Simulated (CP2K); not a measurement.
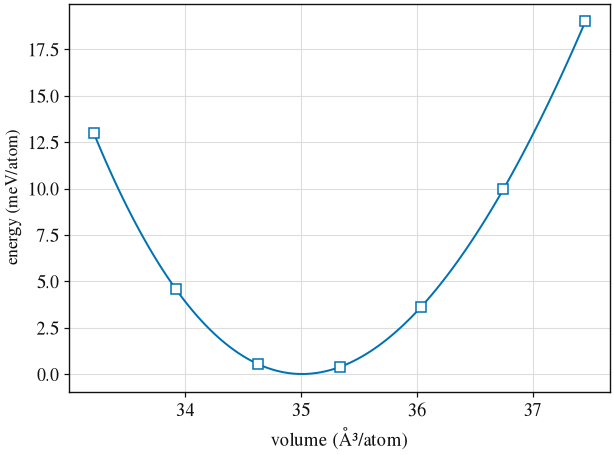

Plotted: energy against volume.

Method: DFT in Gaussian orbitals with a plane-wave density, no spin polarisation; energies at scaled volumes of the given cell, shape and fractions fixed, counted from the fit's minimum, third-order Birch-Murnaghan fit (CP2K 2026.2). Level: PBEsol.

For which of these solids was it computed?
A. CdTe, P6_3mc (No. 186)
B. AgBr, Fm-3m (No. 225)
C. TaC, Fm-3m (No. 225)
D. CO₂, I-42d (No. 122)

Answer. A, CdTe: energy from 0.37 meV/atom to 19.01 meV/atom, V0 35.01 Å³/atom, B0 40.7 GPa. The others give: TaC, energy from 0.94 meV/atom to 50.42 meV/atom, V0 10.89 Å³/atom, B0 344 GPa; AgBr, energy from 0.03 meV/atom to 22.35 meV/atom, V0 23.11 Å³/atom, B0 51.6 GPa; CO₂, energy from −0.02 meV/atom to 25.77 meV/atom, V0 7.835 Å³/atom, B0 264 GPa.

For CO₂, limits of the calculation: the atomic fractions, and in a volume scan the shape, are frozen while scaling, which makes layered, chain and framework solids too stiff.

For CdTe, limits of the calculation: the atomic fractions, and in a volume scan the shape, are frozen while scaling, which makes layered, chain and framework solids too stiff.

Timing: 4 timed runs behind this (PBEsol equation of state; inputs of 2 to 6 atoms) took 59 s to 15 min of wall time each, on 1 to 4 threads of various Arm Neoverse and Intel Xeon processors. The hosts were shared, so the times are rough.
